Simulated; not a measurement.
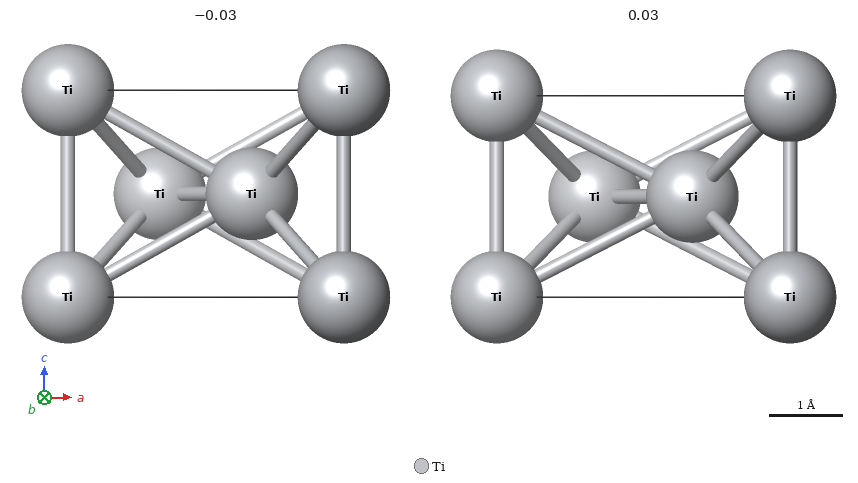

A crystal of Ti (set up in P6/mmm), under biaxial strain in the a–b plane (c relaxed, atoms fixed by symmetry), with energies (extrapolated to zero smearing) counted from the relaxed crystal, which is the row at zero. The picture shows the first and the last member. The picture is a ball-and-stick view of the cell of the calculation, seen along the b axis.

Computed with an electronic-structure code: DFT PBEsol, scalar-relativistic, plane waves, PAW. Set-up: plane-wave cutoff 420 eV; k-point mesh 12 × 12 × 18; occupations gaussian; smearing width 0.1 eV; no spin polarisation; force threshold 0.008 eV/Å.

```
strain  energy (meV/atom)  a (Å)  c (Å)
 −0.03              25.35  4.380  2.841
 −0.02              11.03  4.425  2.826
 −0.01               2.66  4.470  2.812
   0.0               0.00  4.515  2.799
  0.01                  ?      ?      ?
  0.02              10.85  4.606  2.776
  0.03              23.93  4.651  2.765
```

> Estimate the missing row from the others, and compare with the calculation.

A parabola through three neighbouring rows (0.0, 0.02, 0.03) gives, with Lagrange weights, (0.3333)(0.00) + (1.0000)(10.85) + (−0.3333)(23.93) = 2.87 meV/atom. The calculation gives 2.81 meV/atom (a = 4.560 Å, c = 2.787 Å). The estimate is 0.06 meV/atom too high. From the first member to the last: Ti–Ti 2.529 → 2.685 Å, Ti–Ti 2.900 → 3.020 Å, Ti–Ti 2.841 → 2.765 Å.

The whole series:

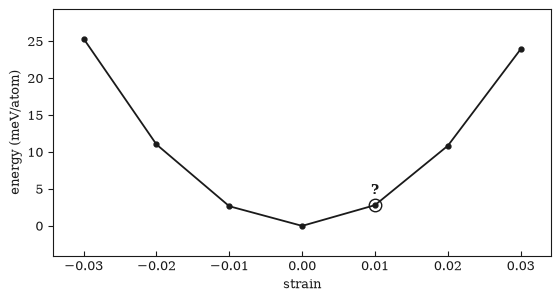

Whether another phase lies lower wasn't checked.

Wall-clock times with 3 atoms in the input, where recorded: PBEsol single point, 11 s on one thread of Intel Xeon Platinum 8259CL (Skylake/Cascade Lake); PBEsol cell relaxation (6 runs), 85 s to 1.8 min each on one thread of AMD EPYC (Zen 3). Launch command: `dft run input.yaml --threads 1 --pin off --max-ram 2560MiB --backend cpu --events-out ev --progress --plain --runs-dir out`. This isn't a like-for-like benchmark. The hosts were shared, so the times are rough. The program was a development build.
